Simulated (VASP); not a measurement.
## Optical-spectrum calculation, with input and output: HfC (part 2 of 5)

Continued. System: HfC (Fm-3m, 8 atoms in the cell). Method: Kohn-Sham DFT of a periodic cell, LDA, DFT+U, VASP PAW LDA potentials, materialsproject, spin-polarised (VASP 6.6.1); cutoff 520 eV, 6×6×6 k-mesh, Gaussian smearing of 0.1 eV, collinear spins. The structure derives from an entry of the Crystallography Open Database.

Geometry of the input (Å; fractional positions):
```
4.6500  0.0000  0.0000
0.0000  4.6500  0.0000
0.0000  0.0000  4.6500
Hf 0.5000  0.0000  0.0000
Hf 0.0000  0.5000  0.0000
Hf 0.0000  0.0000  0.5000
Hf 0.5000  0.5000  0.5000
C  0.0000  0.0000  0.0000
C  0.0000  0.5000  0.5000
C  0.5000  0.0000  0.5000
C  0.5000  0.5000  0.0000
```

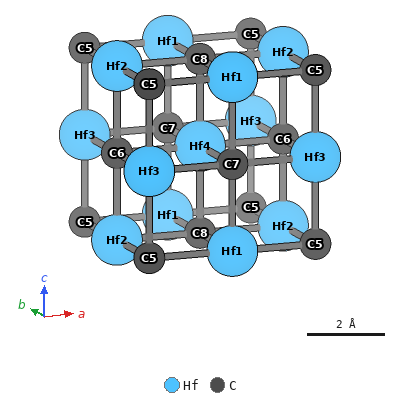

Figure 1. The structure as given in the input (ball-and-stick view of the cell of the calculation, seen slightly off an axis; atoms are numbered from 1 in the order of the input).

**Parts of OUTCAR, continued**
```
  0.1031  0.0000 -0.0000  0.0000 -0.0000
  0.0000  0.1031 -0.0000  0.0000  0.0000
 -0.0000 -0.0000  0.2287 -0.0000 -0.0000
  0.0000  0.0000 -0.0000  0.1031 -0.0000
 -0.0000  0.0000 -0.0000 -0.0000  0.2287

spin component  2

  0.1031  0.0000 -0.0000  0.0000 -0.0000
  0.0000  0.1031 -0.0000  0.0000  0.0000
 -0.0000 -0.0000  0.2287 -0.0000 -0.0000
  0.0000  0.0000 -0.0000  0.1031 -0.0000
 -0.0000  0.0000 -0.0000 -0.0000  0.2287

 occupancies and eigenvectors

  o =  0.1031  v =  0.0000  0.0000  0.0000  0.0000  0.0000  1.0000  0.0000  0.0000  0.0000  0.0000      0.0000  0.0000  0.0000  0.0000  0.0000  0.0000  0.0000  0.0000  0.0000  0.0000
  o =  0.1031  v =  0.0000  0.0000  0.0000  0.0000  0.0000  0.0000  0.9996 -0.0000  0.0292 -0.0000      0.0000  0.0000  0.0000  0.0000  0.0000  0.0000  0.0000  0.0000  0.0000  0.0000
  o =  0.1031  v =  0.0000  0.0000  0.0000  0.0000  0.0000  0.0000  0.0292 -0.0000 -0.9996 -0.0000      0.0000  0.0000  0.0000  0.0000  0.0000  0.0000  0.0000  0.0000  0.0000  0.0000
  o =  0.1031  v =  0.0000  0.8233 -0.0000 -0.5676 -0.0000  0.0000  0.0000  0.0000  0.0000  0.0000      0.0000  0.0000  0.0000  0.0000  0.0000  0.0000  0.0000  0.0000  0.0000  0.0000
  o =  0.1031  v =  1.0000  0.0000  0.0000  0.0000  0.0000  0.0000  0.0000  0.0000  0.0000  0.0000      0.0000  0.0000  0.0000  0.0000  0.0000  0.0000  0.0000  0.0000  0.0000  0.0000
  o =  0.1031  v =  0.0000 -0.5676  0.0000 -0.8233 -0.0000  0.0000  0.0000  0.0000  0.0000  0.0000      0.0000  0.0000  0.0000  0.0000  0.0000  0.0000  0.0000  0.0000  0.0000  0.0000
  o =  0.2287  v =  0.0000  0.0000  0.0000  0.0000  0.0000  0.0000 -0.0000 -1.0000 -0.0000 -0.0007      0.0000  0.0000  0.0000  0.0000  0.0000  0.0000  0.0000  0.0000  0.0000  0.0000
  o =  0.2287  v =  0.0000  0.0000  0.0000  0.0000  0.0000  0.0000  0.0000 -0.0007 -0.0000  1.0000      0.0000  0.0000  0.0000  0.0000  0.0000  0.0000  0.0000  0.0000  0.0000  0.0000
  o =  0.2287  v =  0.0000 -0.0000 -1.0000 -0.0000  0.0003  0.0000  0.0000  0.0000  0.0000  0.0000      0.0000  0.0000  0.0000  0.0000  0.0000  0.0000  0.0000  0.0000  0.0000  0.0000
  o =  0.2287  v =  0.0000  0.0000  0.0003 -0.0000  1.0000  0.0000  0.0000  0.0000  0.0000  0.0000      0.0000  0.0000  0.0000  0.0000  0.0000  0.0000  0.0000  0.0000  0.0000  0.0000

atom =   4  type =  1  l = 2

 onsite density matrix

spin component  1

  0.1031  0.0000 -0.0000 -0.0000 -0.0000
  0.0000  0.1031 -0.0000 -0.0000  0.0000
 -0.0000 -0.0000  0.2287 -0.0000 -0.0000
 -0.0000 -0.0000 -0.0000  0.1031 -0.0000
 -0.0000  0.0000 -0.0000 -0.0000  0.2287

spin component  2

  0.1031  0.0000 -0.0000 -0.0000 -0.0000
  0.0000  0.1031 -0.0000 -0.0000  0.0000
 -0.0000 -0.0000  0.2287 -0.0000 -0.0000
 -0.0000 -0.0000 -0.0000  0.1031 -0.0000
 -0.0000  0.0000 -0.0000 -0.0000  0.2287

 occupancies and eigenvectors

  o =  0.1031  v =  0.0000  0.0000  0.0000  0.0000  0.0000  1.0000  0.0000  0.0000  0.0000  0.0000      0.0000  0.0000  0.0000  0.0000  0.0000  0.0000  0.0000  0.0000  0.0000  0.0000
  o =  0.1031  v =  0.0000  0.0000  0.0000  0.0000  0.0000  0.0000  0.2623  0.0000  0.9650 -0.0000      0.0000  0.0000  0.0000  0.0000  0.0000  0.0000  0.0000  0.0000  0.0000  0.0000
  o =  0.1031  v =  0.0000  0.0000  0.0000  0.0000  0.0000  0.0000  0.9650  0.0000 -0.2623 -0.0000      0.0000  0.0000  0.0000  0.0000  0.0000  0.0000  0.0000  0.0000  0.0000  0.0000
  o =  0.1031  v =  1.0000  0.0000  0.0000  0.0000  0.0000  0.0000  0.0000  0.0000  0.0000  0.0000      0.0000  0.0000  0.0000  0.0000  0.0000  0.0000  0.0000  0.0000  0.0000  0.0000
  o =  0.1031  v =  0.0000  0.8365  0.0000 -0.5480 -0.0000  0.0000  0.0000  0.0000  0.0000  0.0000      0.0000  0.0000  0.0000  0.0000  0.0000  0.0000  0.0000  0.0000  0.0000  0.0000
  o =  0.1031  v =  0.0000  0.5480  0.0000  0.8365  0.0000  0.0000  0.0000  0.0000  0.0000  0.0000      0.0000  0.0000  0.0000  0.0000  0.0000  0.0000  0.0000  0.0000  0.0000  0.0000
  o =  0.2287  v =  0.0000  0.0000  0.0000  0.0000  0.0000  0.0000  0.0000 -1.0000  0.0000  0.0002      0.0000  0.0000  0.0000  0.0000  0.0000  0.0000  0.0000  0.0000  0.0000  0.0000
  o =  0.2287  v =  0.0000  0.0000  0.0000  0.0000  0.0000  0.0000  0.0000  0.0002  0.0000  1.0000      0.0000  0.0000  0.0000  0.0000  0.0000  0.0000  0.0000  0.0000  0.0000  0.0000
  o =  0.2287  v =  0.0000  0.0000 -1.0000 -0.0000 -0.0006  0.0000  0.0000  0.0000  0.0000  0.0000      0.0000  0.0000  0.0000  0.0000  0.0000  0.0000  0.0000  0.0000  0.0000  0.0000
  o =  0.2287  v =  0.0000 -0.0000 -0.0006 -0.0000  1.0000  0.0000  0.0000  0.0000  0.0000  0.0000      0.0000  0.0000  0.0000  0.0000  0.0000  0.0000  0.0000  0.0000  0.0000  0.0000

 eigenvalue-minimisations  :  3508
 total energy-change (2. order) : 0.2475153E-06  (-0.5837356E-07)
 number of electron      56.0000005 magnetization      -0.0000022

 Free energy of the ion-electron system (eV)
  ---------------------------------------------------
  ext. energy  EPLUGINS =         0.00000000
  ---------------------------------------------------
  free energy    TOTEN  =       -78.10400541 eV

  energy without entropy =      -78.09998412  energy(sigma->0) =      -78.10199476

 E-fermi :   6.3411     XC(G=0): -12.4913     alpha+bet :-14.5381

 val. band max:        6.2547024260   @ k =   0.3333   0.0000   0.0000
 cond. band min:       6.3665660458   @ k =   0.5000   0.0000   0.0000
 fundamental gap:      0.1118636197
 Fermi energy:         6.3411228426

 spin component 1

 k-point     1 :       0.0000    0.0000    0.0000
  band No.  band energies     occupation
      1     -24.5933      1.00000
      2     -24.5933      1.00000
      3     -24.5933      1.00000
      4     -24.2370      1.00000
      5     -24.2370      1.00000
      6     -24.2370      1.00000
      7     -24.2370      1.00000
      8     -24.2370      1.00000
      9     -24.2370      1.00000
     10     -24.0078      1.00000
     11     -24.0078      1.00000
     12     -24.0078      1.00000
     13      -6.0492      1.00000
     14      -3.7853      1.00000
     15      -3.7853      1.00000
     16      -3.7853      1.00000
     17       3.5430      1.00000
     18       3.5430      1.00000
     19       3.5430      1.00000
     20       5.0768      1.00000
     21       5.0768      1.00000
     22       5.0768      1.00000
     23       6.1502      0.99654
     24       6.1502      0.99654
     25       6.1502      0.99654
     26       6.1502      0.99654
     27       6.1502      0.99654
     28       6.1502      0.99654
     29       7.3092      0.00000
     30       7.3092      0.00000
     31       7.3092      0.00000
     32       8.4098      0.00000
     33       8.4098      0.00000
     34       8.4098      0.00000
     35      10.1040      0.00000
     36      10.1040      0.00000
     37      12.0721      0.00000
     38      12.0721      0.00000
     39      12.0721      0.00000
     40      13.0463      0.00000

 k-point     2 :       0.1667    0.0000    0.0000
  band No.  band energies     occupation
      1     -24.5699      1.00000
      2     -24.5699      1.00000
      3     -24.5586      1.00000
      4     -24.2614      1.00000
      5     -24.2614      1.00000
      6     -24.2397      1.00000
      7     -24.2397      1.00000
      8     -24.2218      1.00000
      9     -24.2218      1.00000
     10     -24.0521      1.00000
     11     -24.0232      1.00000
     12     -24.0232      1.00000
     13      -5.8157      1.00000
     14      -3.7736      1.00000
     15      -3.6251      1.00000
     16      -3.6251      1.00000
     17       3.1309      1.00000
     18       3.5328      1.00000
     19       3.5328      1.00000
     20       4.5314      1.00000
     21       4.5314      1.00000
     22       5.2275      1.00000
     23       5.3065      1.00000
     24       5.3065      1.00000
     25       5.9005      1.00000
     26       6.0935      0.99977
     27       6.0935      0.99977
     28       6.7855      0.00000
     29       6.7855      0.00000
     30       7.0450      0.00000
     31       7.0450      0.00000
     32       8.0439      0.00000
     33       9.2678      0.00000
     34       9.2678      0.00000
     35      10.2113      0.00000
     36      11.3297      0.00000
     37      11.9066      0.00000
     38      12.6468      0.00000
     39      12.6468      0.00000
     40      13.5245      0.00000

 k-point     3 :       0.3333    0.0000    0.0000
  band No.  band energies     occupation
      1     -24.5056      1.00000
      2     -24.5056      1.00000
      3     -24.4607      1.00000
      4     -24.3275      1.00000
      5     -24.3275      1.00000
      6     -24.2450      1.00000
      7     -24.2450      1.00000
      8     -24.1800      1.00000
      9     -24.1800      1.00000
     10     -24.1690      1.00000
     11     -24.0654      1.00000
     12     -24.0654      1.00000
     13      -5.1905      1.00000
     14      -3.8996      1.00000
     15      -3.2609      1.00000
     16      -3.2609      1.00000
     17       2.5737      1.00000
     18       3.5397      1.00000
     19       3.5397      1.00000
     20       3.9609      1.00000
     21       3.9609      1.00000
     22       3.9654      1.00000
     23       3.9654      1.00000
     24       4.0473      1.00000
     25       5.6695      1.00000
     26       5.9966      1.00000
     27       5.9966      1.00000
     28       6.2547      0.88918
     29       6.2547      0.88918
     30       7.2289      0.00000
     31       8.6097      0.00000
     32       8.6097      0.00000
     33      10.5184      0.00000
     34      10.7340      0.00000
     35      10.7340      0.00000
     36      11.4870      0.00000
     37      12.1880      0.00000
     38      12.1880      0.00000
     39      12.4021      0.00000
     40      13.1849      0.00000

 k-point     4 :       0.5000    0.0000    0.0000
  band No.  band energies     occupation
      1     -24.4170      1.00000
      2     -24.4170      1.00000
      3     -24.4170      1.00000
      4     -24.4170      1.00000
      5     -24.3196      1.00000
      6     -24.3196      1.00000
      7     -24.2476      1.00000
      8     -24.2476      1.00000
      9     -24.1228      1.00000
     10     -24.1228      1.00000
     11     -24.1228      1.00000
     12     -24.1228      1.00000
     13      -4.4220      1.00000
     14      -4.4220      1.00000
     15      -3.0489      1.00000
     16      -3.0489      1.00000
     17       2.8212      1.00000
     18       2.8212      1.00000
     19       3.3604      1.00000
     20       3.3604      1.00000
     21       3.6525      1.00000
     22       3.6525      1.00000
     23       3.6525      1.00000
     24       3.6525      1.00000
     25       6.0087      1.00000
     26       6.0087      1.00000
     27       6.0087      1.00000
     28       6.0087      1.00000
     29       6.3666      0.35949
     30       6.3666      0.35949
     31      10.4121      0.00000
     32      10.4121      0.00000
     33      10.4121      0.00000
     34      10.4121      0.00000
     35      10.9754      0.00000
     36      10.9754      0.00000
     37      12.2719      0.00000
     38      12.2719      0.00000
     39      12.2719      0.00000
     40      12.2719      0.00000

 k-point     5 :       0.1667    0.1667    0.0000
  band No.  band energies     occupation
      1     -24.5470      1.00000
      2     -24.5450      1.00000
      3     -24.5450      1.00000
      4     -24.3114      1.00000
      5     -24.2455      1.00000
      6     -24.2455      1.00000
      7     -24.2192      1.00000
      8     -24.2192      1.00000
      9     -24.2108      1.00000
     10     -24.1168      1.00000
     11     -24.0393      1.00000
     12     -24.0119      1.00000
     13      -5.5865      1.00000
     14      -3.6050      1.00000
     15      -3.6050      1.00000
     16      -3.4695      1.00000
     17       3.0631      1.00000
     18       3.0631      1.00000
     19       3.5266      1.00000
     20       3.8182      1.00000
     21       4.6065      1.00000
     22       4.6065      1.00000
     23       5.3400      1.00000
     24       5.3400      1.00000
     25       5.3809      1.00000
     26       5.4749      1.00000
     27       5.9041      1.00000
     28       6.2351      0.93304
     29       7.0622      0.00000
     30       7.0622      0.00000
     31       7.2029      0.00000
     32       8.6958      0.00000
     33       9.1627      0.00000
     34       9.4814      0.00000
     35      10.9019      0.00000
     36      12.2196      0.00000
     37      12.5194      0.00000
     38      12.5194      0.00000
     39      13.5200      0.00000
     40      13.5228      0.00000

 [... the levels of 14 k-points are left out ...]

 k-point    20 :       0.5000    0.5000    0.5000
  band No.  band energies     occupation
      1     -24.6692      1.00000
      2     -24.6692      1.00000
      3     -24.6692      1.00000
      4     -24.6692      1.00000
      5     -24.0772      1.00000
      6     -24.0772      1.00000
      7     -24.0772      1.00000
      8     -24.0772      1.00000
      9     -24.0772      1.00000
     10     -24.0772      1.00000
     11     -24.0772      1.00000
     12     -24.0772      1.00000
     13      -2.1070      1.00000
     14      -2.1070      1.00000
     15      -2.1070      1.00000
     16      -2.1070      1.00000
     17       0.1547      1.00000
     18       0.1547      1.00000
     19       0.1547      1.00000
     20       0.1547      1.00000
     21       3.6154      1.00000
     22       3.6154      1.00000
     23       3.6154      1.00000
     24       3.6154      1.00000
     25       3.6154      1.00000
     26       3.6154      1.00000
     27       3.6154      1.00000
     28       3.6154      1.00000
     29      12.4652      0.00000
     30      12.4652      0.00000
     31      12.4652      0.00000
     32      12.4652      0.00000
     33      12.4652      0.00000
     34      12.4652      0.00000
     35      12.4652      0.00000
     36      12.4652      0.00000
     37      12.5339      0.00000
     38      12.5339      0.00000
     39      12.5339      0.00000
     40      12.5339      0.00000
 Fermi energy:         6.3411228426

 spin component 2

 k-point     1 :       0.0000    0.0000    0.0000
  band No.  band energies     occupation
      1     -24.5933      1.00000
      2     -24.5933      1.00000
      3     -24.5933      1.00000
      4     -24.2371      1.00000
      5     -24.2371      1.00000
      6     -24.2371      1.00000
      7     -24.2371      1.00000
      8     -24.2371      1.00000
      9     -24.2371      1.00000
     10     -24.0078      1.00000
     11     -24.0078      1.00000
     12     -24.0078      1.00000
     13      -6.0492      1.00000
     14      -3.7853      1.00000
     15      -3.7853      1.00000
     16      -3.7853      1.00000
     17       3.5430      1.00000
     18       3.5430      1.00000
     19       3.5430      1.00000
     20       5.0768      1.00000
     21       5.0768      1.00000
     22       5.0768      1.00000
     23       6.1502      0.99654
     24       6.1502      0.99654
     25       6.1502      0.99654
     26       6.1502      0.99654
     27       6.1502      0.99654
     28       6.1502      0.99654
     29       7.3092      0.00000
     30       7.3092      0.00000
     31       7.3092      0.00000
     32       8.4098      0.00000
     33       8.4098      0.00000
     34       8.4098      0.00000
     35      10.1040      0.00000
     36      10.1040      0.00000
     37      12.0721      0.00000
     38      12.0721      0.00000
     39      12.0721      0.00000
     40      13.0463      0.00000

 k-point     2 :       0.1667    0.0000    0.0000
  band No.  band energies     occupation
      1     -24.5699      1.00000
      2     -24.5699      1.00000
      3     -24.5586      1.00000
      4     -24.2614      1.00000
      5     -24.2614      1.00000
      6     -24.2397      1.00000
      7     -24.2397      1.00000
      8     -24.2218      1.00000
      9     -24.2218      1.00000
     10     -24.0521      1.00000
     11     -24.0232      1.00000
     12     -24.0232      1.00000
     13      -5.8157      1.00000
     14      -3.7736      1.00000
     15      -3.6251      1.00000
     16      -3.6251      1.00000
     17       3.1309      1.00000
     18       3.5328      1.00000
     19       3.5328      1.00000
     20       4.5314      1.00000
     21       4.5314      1.00000
     22       5.2276      1.00000
     23       5.3065      1.00000
     24       5.3065      1.00000
     25       5.9005      1.00000
     26       6.0935      0.99977
     27       6.0935      0.99977
     28       6.7855      0.00000
     29       6.7855      0.00000
     30       7.0450      0.00000
     31       7.0450      0.00000
     32       8.0439      0.00000
     33       9.2678      0.00000
     34       9.2678      0.00000
     35      10.2113      0.00000
     36      11.3297      0.00000
     37      11.9066      0.00000
     38      12.6468      0.00000
     39      12.6468      0.00000
     40      13.5245      0.00000

 k-point     3 :       0.3333    0.0000    0.0000
  band No.  band energies     occupation
      1     -24.5056      1.00000
      2     -24.5056      1.00000
      3     -24.4607      1.00000
      4     -24.3275      1.00000
      5     -24.3275      1.00000
      6     -24.2450      1.00000
      7     -24.2450      1.00000
      8     -24.1800      1.00000
      9     -24.1800      1.00000
     10     -24.1690      1.00000
     11     -24.0654      1.00000
     12     -24.0654      1.00000
     13      -5.1905      1.00000
     14      -3.8996      1.00000
     15      -3.2609      1.00000
     16      -3.2609      1.00000
     17       2.5737      1.00000
     18       3.5397      1.00000
     19       3.5397      1.00000
     20       3.9609      1.00000
     21       3.9609      1.00000
     22       3.9654      1.00000
     23       3.9654      1.00000
     24       4.0473      1.00000
     25       5.6695      1.00000
     26       5.9966      1.00000
     27       5.9966      1.00000
     28       6.2547      0.88918
     29       6.2547      0.88918
     30       7.2289      0.00000
     31       8.6097      0.00000
     32       8.6097      0.00000
     33      10.5184      0.00000
     34      10.7340      0.00000
     35      10.7340      0.00000
     36      11.4870      0.00000
     37      12.1880      0.00000
     38      12.1881      0.00000
     39      12.4021      0.00000
     40      13.1849      0.00000
```

Timing: the VASP run behind this (8 atoms in its input) needed 3.3 min of wall time on one MPI rank of Intel Xeon Platinum 8488C (Sapphire Rapids). The host was shared with other jobs.
